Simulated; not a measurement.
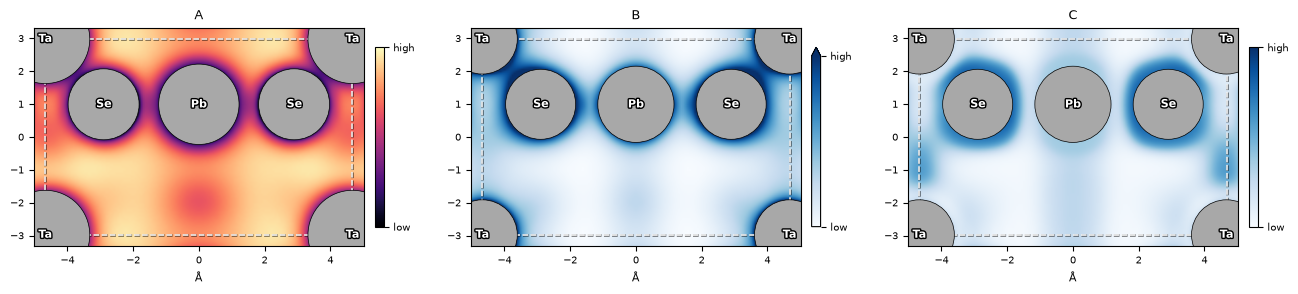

TaPbSe2: 3 fields on the (110) plane of the conventional cell, with unlabelled colour scales. Grey discs cover the atomic cores.

Space group P-6m2; not relaxed (largest force 1.7 eV/Å); computed without spin polarisation.

All numbers below come from DFT, PBE, PAW with the program's default frozen-core files, scalar-relativistic.

> The panels show electron localisation function, electrostatic potential energy of an electron and valence pseudo-density in some order. Assign them.

Panel A: electrostatic potential energy of an electron (low next to the atoms, rising into the space between them). Panel B: valence pseudo-density. Panel C: electron localisation function. From the grid: Ta–Se (2.66 Å): ρ is about 0.42 e/Å³ halfway; the ELF is about 0.50 at the midpoint. Pb–Se (2.90 Å): ρ is about 0.26 e/Å³ halfway; the ELF is about 0.30 at the midpoint.

Time and hardware: the run behind this (4 atoms in its input) took 51 s (wall time) on one thread (processor not recorded). Command: `dft run input.yaml --threads 1 --pin off --max-ram 3072MiB --backend cpu --events-out ev --progress --plain --runs-dir out`. The program was a development build.
